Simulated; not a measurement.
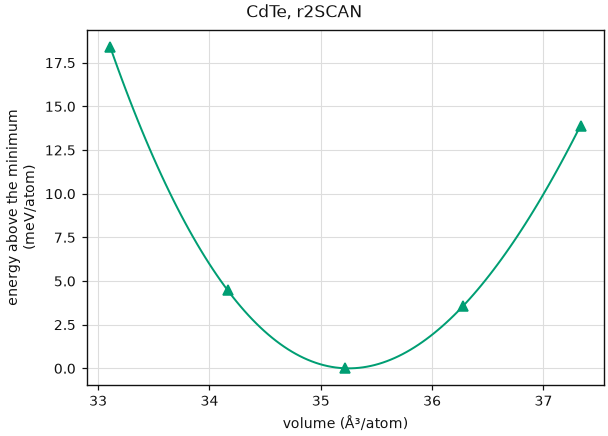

The figure shows the energy above the minimum against volume for CdTe, space group F-43m (No. 216).

Cell as given: a = 4.636 Å, b = 4.636 Å, c = 4.636 Å, α = 60.00°, β = 60.00°, γ = 60.00°; 2 atoms.

Method: third-order Birch-Murnaghan fit to density functional energies at scaled volumes of the given relaxed cell, shape and atoms relaxed at each volume (as far as symmetry leaves them free); energies count from the fitted minimum; plane waves with PAW datasets, Γ-centred k mesh. Level: r2SCAN, no spin polarisation.

| setting | value |
| --- | --- |
| wave cutoff | 500 eV |
| k mesh | 8×8×8 |
| occupations | Gaussian |
| smearing width | 0.02 eV |

**How stiff is the solid, and where is its volume at rest?**

A third-order Birch–Murnaghan fit gives V0 = 35.25 Å³/atom, B0 = 40.3 GPa and B′ = 4.6.

The computed values:

```
volume (Å³/atom)  energy above the minimum (meV/atom)
          33.107                                 18.4
          34.163                                  4.5
          35.220                                  0.0
          36.276                                  3.6
          37.333                                 13.9
```

Wall time of the runs with 2 atoms in the input, where recorded: r2SCAN single point (4 runs), 11 to 12 s each; r2SCAN cell relaxation, 71 s. They ran on one thread of Arm Neoverse V1. This isn't a like-for-like benchmark. The hosts were shared, so the times are rough. The program was a development build.
